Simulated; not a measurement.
**Single-point calculation, with input and output: BaAg2S2**

BaAg2S2 (P-3m1, 5 atoms in the cell), computed with DFT PBEsol, scalar-relativistic, plane waves, PAW, no spin polarisation.

The structure derives from an entry of the Crystallography Open Database. Figures and captions count atoms from 1; the log counts them from 0 in places.

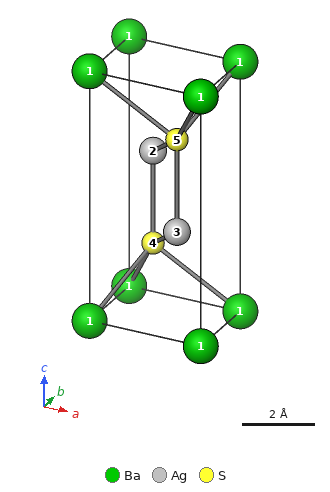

**Figure 1.** The structure as given in the input (ball-and-stick view of the cell of the calculation, seen slightly off an axis; atoms are numbered from 1 in the order of the input). Near neighbours in the crystal (not all of them lie inside the picture): Ba has 6 S at 3.12 Å; Ag has 4 S at 2.66 to 2.69 Å; S has 4 Ag at 2.66 to 2.69 Å and 3 Ba at 3.12 Å.

### The input
```yaml
crystal:
  lattice:
    - [4.3860011167, 0.0, 0.0]
    - [-2.1930005584, 3.7983883881, 0.0]
    - [0.0, 0.0, 7.194]
  atoms:
    - { symbol: Ba, position: [0.0, 0.0, 0.0] }
    - { symbol: Ag, position: [0.3333333333, 0.6666666667, 0.6225] }
    - { symbol: Ag, position: [0.6666666667, 0.3333333333, 0.3775] }
    - { symbol: S, position: [0.3333333333, 0.6666666667, 0.2529] }
    - { symbol: S, position: [0.6666666667, 0.3333333333, 0.7471] }
basis:
  ecutwfc: 420
kpoints:
  mp_grid: { grid: [9, 9, 4] }
hamiltonian:
  xc: pbesol
scf:
  occupations: { method: gaussian, width: 0.05 }
output:
  forces: true
  stress: true
  eigenvalues: true
  write_density: true
  write_potential: true
  elf: true
  volumetric_format: npy
```

Machine: 1 thread of an x86-64 CPU, shared host.

Run as:
```bash
dft run input.yaml --threads 1 --pin off --max-ram 1228MiB --backend cpu --events-out ev --progress --plain --runs-dir out
```

### Log
```
Engine: dft, x86_64-unknown-linux-gnu
Pseudopotentials: kind: paw
Pseudopotential: Ba, paw, valence charge 10, recommended cutoff 420 eV (normal), Ba.paw
Pseudopotential: Ag, paw, valence charge 19, recommended cutoff 420 eV (normal), Ag.paw
Pseudopotential: S, paw, valence charge 6, recommended cutoff 420 eV (normal), S.paw
Functional definition: PBEsol
  exchange = pbesol_x
  correlation = pbesol_c
Crystal: 5 atoms, lattice volume = 119.850 Å³
Basis set: ecut = 420 eV, 2335 PW (Γ), exchange–correlation on 60×60×100 points (8 copies of the dense FFT grid, shifted against one another)
Bands: 36, of which v1, the nominal top of the filled ones, is band 30 counted from 1 (29 counted from 0)
Symmetry: 12 space group operations
Space group: P-3m1 (ITA 164), of the structure as read, at distance tolerance 4.9e-5 Å
k-points: 43 of 324
Non-local potential: Ba, projectors of the file, l = 0: 3, l = 1: 2, l = 2: 2, l = 3: 2
Non-local potential: Ag, projectors of the file, l = 0: 3, l = 1: 2, l = 2: 2, l = 3: 1
Non-local potential: S, projectors of the file, l = 0: 2, l = 1: 2, l = 2: 2
PAW form: soft (Blöchl's): semilocal exchange-correlation on the pseudo side does not see the compensation charge
PAW frozen core: Ba, regenerated for the run's functional, and the local potential with it (the file was generated under x = pbe(κ = 0.804, μ = 0.2195149727645171), c = pbe(β = 0.06672455060314922))
PAW frozen core: Ag, regenerated for the run's functional, and the local potential with it (the file was generated under x = pbe(κ = 0.804, μ = 0.2195149727645171), c = pbe(β = 0.06672455060314922))
PAW frozen core: S, regenerated for the run's functional, and the local potential with it (the file was generated under x = pbe(κ = 0.804, μ = 0.2195149727645171), c = pbe(β = 0.06672455060314922))
PAW one-centre angular grid: Ba, 194 points (default); XC on 64 Gauss nodes
PAW one-centre angular grid: Ag, 590 points (default); XC on 64 Gauss nodes
PAW one-centre angular grid: S, 110 points (default); XC on 64 Gauss nodes
Initial density: superposition of atomic densities (neutral atoms: chi_scale 0, normalization atom), corrected by the library's trained network
Initial wavefunctions: pseudopotential atomic-orbital guess
Functional: x = pbesol(κ = 0.804, μ = 0.12345679012345678), c = pbesol(β = 0.046)
SCF iter   1: F=—  HF=-22681.396220 eV  |F-HF|=—  |Δ(HF+E_count)|=         —  Δρ=6.25e-3  dr2=6.25e-2  ethr=1.77e-3  ⟨swp⟩=7.7  Hψ=7085  notcnv=0
preconditioner: auto → Resta (q_TF=auto, 2.431 Å⁻¹)  ε∞=7.0  [insulator: Δε(μ)=0.754 eV  Ē_g=8.986 eV  σ=0.050 eV  W_gap=1.00  n_scr=34 (ndim 8)  ℏωp=22.0 eV  f_vac=0.031  D(μ)=0.00/eV (n_scr^D=0)  ε∞_Penn≈7.0]
SCF iter   2: F=—  HF=-22681.379026 eV  |F-HF|=—  |Δ(HF+E_count)|=   1.72e-2  Δρ=2.23e-3  dr2=1.03e-2  ethr=1.04e-4  ⟨swp⟩=2.0  Hψ=3347  notcnv=0  defer=41
SCF iter   3: F=—  HF=-22681.376604 eV  |F-HF|=—  |Δ(HF+E_count)|=   2.42e-3  Δρ=6.89e-4  dr2=6.80e-4  ethr=1.71e-5  ⟨swp⟩=2.0  Hψ=2194  notcnv=0  defer=41
SCF iter   4: F=—  HF=-22681.376574 eV  |F-HF|=—  |Δ(HF+E_count)|=   2.97e-5  Δρ=3.08e-4  dr2=1.32e-4  ethr=1.13e-6  ⟨swp⟩=2.1  Hψ=2575  notcnv=0  defer=41
SCF iter   5: F=—  HF=-22681.376626 eV  |F-HF|=—  |Δ(HF+E_count)|=   5.25e-5  Δρ=7.53e-5  dr2=1.37e-5  ethr=2.20e-7  ⟨swp⟩=2.2  Hψ=2431  notcnv=0  defer=41
SCF iter   6: F=—  HF=-22681.376608 eV  |F-HF|=—  |Δ(HF+E_count)|=   1.86e-5  Δρ=2.99e-5  dr2=1.68e-6  ethr=2.29e-8  ⟨swp⟩=2.0  Hψ=2314  notcnv=0  defer=41
SCF iter   7: F=—  HF=-22681.376610 eV  |F-HF|=—  |Δ(HF+E_count)|=   1.97e-6  Δρ=8.12e-6  dr2=1.67e-7  ethr=2.80e-9  ⟨swp⟩=2.0  Hψ=2655  notcnv=0  defer=41
SCF iter   8: F=-22681.376610 eV  HF=-22681.376610 eV  |F-HF|=3.82e-9  |Δ(HF+E_count)|=   1.78e-7  Δρ=2.52e-6  dr2=2.59e-8  ethr=1.67e-10  ⟨swp⟩=13.6  Hψ=12605  notcnv=0
SCF 1 converged in 8 iterations: F = -22681.376610 eV  dr2 = 2.59e-8
  greatest PAW one-centre occupation: 1.001 electrons in one spin orbital (limit 2), on the Ag atom at site 2 (counted from 0), in its partial waves of l = 0
SCF converged after 8 iterations
Free energy (F): -22681.376610 eV
Harris-Foulkes:  -22681.376610 eV  (|F-HF|=3.82e-9)
Internal energy: -22681.376610 eV  (E = F + TS)
E sigma→0 (E₀):  -22681.376610 eV
Fermi energy:    9.457195 eV
--- Per-component energies (eV) ---
  E_band       = -730.353296
  E_kinetic    = 1436.723215
  E_local      = -7714.955107  (includes V_loc(G=0)·N_el)
  E_nonlocal   = 284.343449
  E_hartree    = 3457.383893
  E_xc         = -724.913238
  E_vxc        = -777.023789  (∫ρ·V_xc dr)
  E_paw        = -13981.224784  (= ΣΔE_a)
  E_vpaw       = -874.200429  (= ΣTr[D̂ρ^β])
  E_aug_tail   = 0.000583  (compensation charges beyond the density's cutoff)
  E_ewald      = -5439.655431
  E_core_change = 0.920810  (= ΣΔE_core)
  E_smearing   = -0.000000  (= −TS)
  E_closure    = 0.000000  (closes the sum)
  Σ components = -22681.376610   (vs F -22681.376610, Δ=0.00e0)
--- Forces (eV/Å), atoms counted from 1 ---
  atom   1  Ba    -0.00000000     0.00000000     0.00000000
  atom   2  Ag     0.00000000     0.00000000    -0.01730349
  atom   3  Ag    -0.00000000    -0.00000000     0.01730349
  atom   4  S      0.00000000     0.00000000     0.25665021
  atom   5  S     -0.00000000    -0.00000000    -0.25665021
  max |Σ_I F_I| component: 3.59e-17 eV/Å
--- Stress (GPa, compression-positive) ---
       -2.741972      -0.000000      -0.000000
        0.000000      -2.741972      -0.000000
       -0.000000      -0.000000      -2.721128
  P = ⅓ Tr σ = -2.7350 GPa (-27.350 kbar)
--- Band table (eV; the first three rows and the last of 43) ---
  k-point 0: bands = ["-81.5069", "-81.5037", "-45.0695", "-45.0537", "-45.0299", "-45.0299", "-45.0131", "-45.0131", "-17.5753", "-3.9349", "-3.0845", "-2.6648", "-2.6648", "-1.5497", "4.7264", "4.7264", "4.9356", "4.9399", "4.9399", "4.9441", "5.6247", "5.6247", "6.1817", "6.4461", "6.4461", "8.2302", "8.2302", "8.8778", "9.0349", "9.0349", "9.8775", "11.7085", "12.3728", "12.9121", "12.9121", "13.8232"]
  k-point 1: bands = ["-81.5069", "-81.5037", "-45.0695", "-45.0537", "-45.0299", "-45.0299", "-45.0131", "-45.0131", "-17.5752", "-3.9944", "-2.9690", "-2.6649", "-2.6649", "-1.6056", "4.5737", "4.6709", "4.6709", "4.9971", "4.9971", "5.3488", "5.6577", "5.6577", "6.1632", "6.4229", "6.4229", "8.2912", "8.2912", "8.5581", "8.8926", "8.8926", "10.5114", "11.5392", "12.5408", "12.9439", "12.9439", "14.0783"]
  k-point 2: bands = ["-81.5069", "-81.5037", "-45.0695", "-45.0537", "-45.0299", "-45.0299", "-45.0131", "-45.0131", "-17.5752", "-4.0445", "-2.8553", "-2.6650", "-2.6650", "-1.6692", "4.4340", "4.6305", "4.6305", "5.0401", "5.0401", "5.5278", "5.6908", "5.6908", "6.1502", "6.3990", "6.3990", "8.3684", "8.3956", "8.3956", "8.7110", "8.7110", "11.0902", "11.4176", "12.8451", "12.9344", "12.9344", "13.6200"]
  k-point 42: bands = ["-81.5053", "-81.5053", "-45.0643", "-45.0643", "-45.0325", "-45.0191", "-45.0191", "-45.0110", "-17.5232", "-3.6514", "-3.6514", "-2.8914", "-2.0692", "-2.0692", "4.9437", "4.9877", "4.9877", "5.2880", "5.2880", "5.4460", "5.5505", "6.2370", "6.2370", "6.2440", "6.4210", "6.4210", "6.6430", "7.8123", "7.8123", "8.2000", "12.6785", "12.6785", "13.5123", "13.5123", "13.6495", "14.0612"]
```

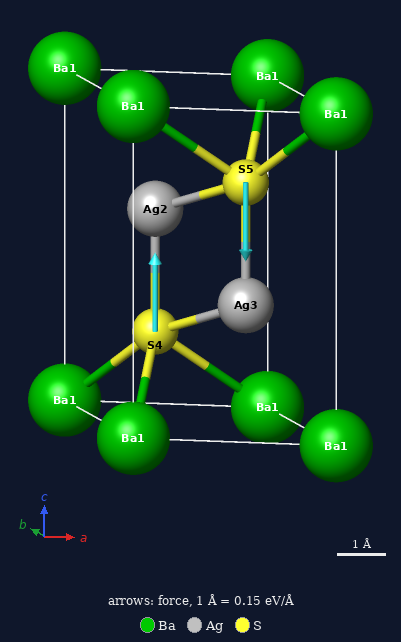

**Figure 2.** Forces on the atoms as teal arrows (ball-and-stick view of the cell of the calculation, seen slightly off an axis; atoms are numbered from 1 in the order of the input); the smallest are left out. The largest act on S4, S5 (0.26 eV/Å). The geometry is not a stationary point of this energy.

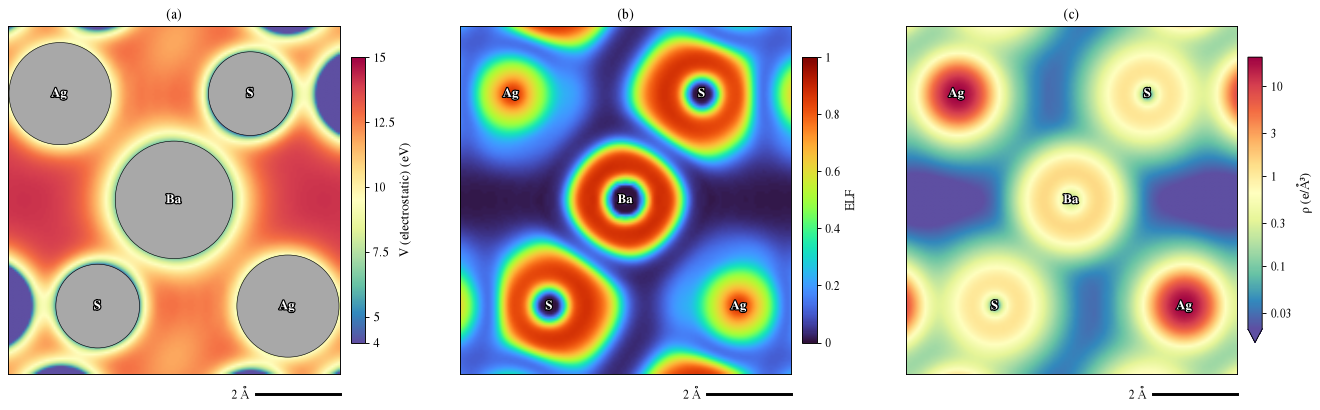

**Figure 3.** (a) electrostatic potential energy of an electron; (b) ELF; (c) valence charge density (pseudo) on the (110) plane of the conventional cell. Grey discs, where drawn, cover atomic cores. The section cuts through Ba, Ag and S sites. Ba–S (3.12 Å): the density is about 0.17 e/Å³ at the midpoint; the ELF peaks at about 0.85 in the valence shell of S, 0.8 Å from its nucleus, and drops to about 0.15 between the two atoms, which marks ionic bonding with no shared pair. Away from the nuclei the density in this plane falls to 0.01 e/Å³ at its lowest. The strong features right at Ba and Ag lie inside the PAW spheres (semicore, d or f shells) and say nothing about bonding. Outside the cores the potential energy rises away from the atoms and is highest about 2.7 Å from the nearest atoms; outside the discs it spans about 9 eV, and its zero is arbitrary. The fields are those of the smooth PAW valence density.

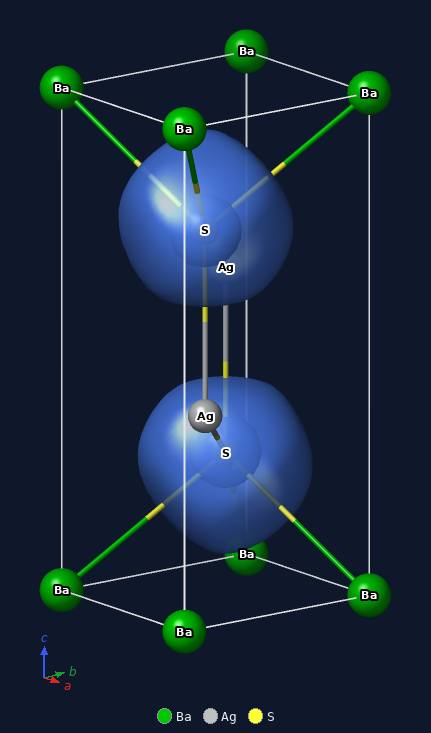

**Figure 4.** Isosurface of the electron localisation function at 0.65 (blue), seen slightly off an axis. Only the valence region is drawn (cores and ρ < 0.01 e/Å³ removed). Sticks mark near contacts. The outline is the cell set on symmetry axes. Profiles from the grid: Ag–S (2.66 Å): the ELF peaks at about 0.85 in the valence shell of S, 0.8 Å from its nucleus, and drops to about 0.15 between the two atoms. Ba–S (3.12 Å): the ELF peaks at about 0.85 in the valence shell of S, 0.8 Å from its nucleus, and drops to about 0.15 between the two atoms, as expected for two separate closed shells.

### Summary

```tsv
quantity	value
outcome	converged
space group (tolerance 0.01 Å)	P-3m1 (164)
electrons treated	60
free energy	−22681.3766 eV
Fermi energy	9.457 eV
gap on the k-point mesh	0.84 eV
pressure	−2.74 GPa
largest force (length of the vector)	0.257 eV/Å
wall time	11 s
peak memory	0.53 GiB
```
